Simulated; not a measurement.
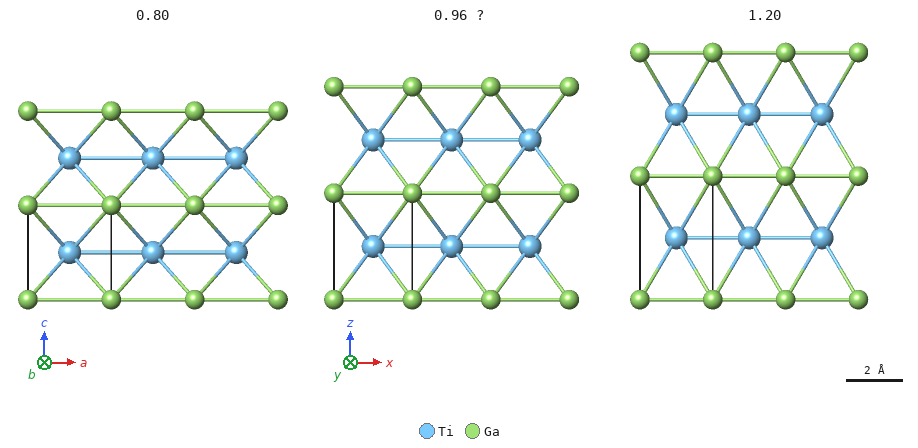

A crystal of TiGa (P4/mmm): the ratio of the cell's length along z to its lengths across, counted as 1 for the reference, is changed at fixed volume (a c/a path), with the atoms kept at their fractional coordinates. x, y and z are the Cartesian axes of the input. A ball-and-stick model of the cell of the calculation, repeated 3 × 3 × 2 with one cell outlined, seen along the b axis.

Computed with DFT PBE, scalar-relativistic, plane waves, PAW. Settings: plane-wave cutoff 420 eV; k-point mesh 18 × 18 × 14; occupations gaussian; smearing width 0.15 eV; no spin polarisation. Energies (free energies at the smearing named) are counted from the cell as listed in its source, which wasn't relaxed.

```json
{"axial ratio over its reference value": "0.80", "energy change (meV/atom)": "104.9"}
{"axial ratio over its reference value": "0.85", "energy change (meV/atom)": "61.1"}
{"axial ratio over its reference value": "0.92", "energy change (meV/atom)": "17.1"}
{"axial ratio over its reference value": "0.96", "energy change (meV/atom)": "?"}
{"axial ratio over its reference value": "1.00", "energy change (meV/atom)": "0.0"}
{"axial ratio over its reference value": "1.05", "energy change (meV/atom)": "8.5"}
{"axial ratio over its reference value": "1.10", "energy change (meV/atom)": "30.6"}
{"axial ratio over its reference value": "1.20", "energy change (meV/atom)": "111.7"}
```

Q: Estimate the missing energy from the other rows, and compare with the calculation.

A: A straight line between the two neighbours gives 8.6 meV/atom. A cubic through the four nearest rows (0.85, 0.92, 1.00, 1.05) gives, with Lagrange weights, (−0.0686)(61.1) + (0.5440)(17.1) + (0.6600)(0.0) + (−0.1354)(8.5) = 4.0 meV/atom. The calculation gives 4.1 meV/atom, so the cubic is 0.1 meV/atom too low and the straight line 4.5 meV/atom too high, as the curve bends upwards here.

The whole profile:

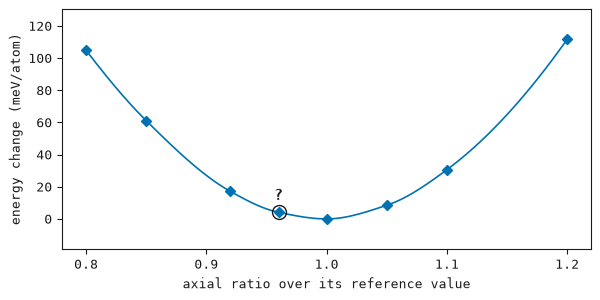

Time and hardware: 8 of the runs behind this (PBE single point; inputs of 2 atoms) took 9.9 to 13 s of wall time each (median 10 s), on one thread (processor not recorded). The program was a development build.
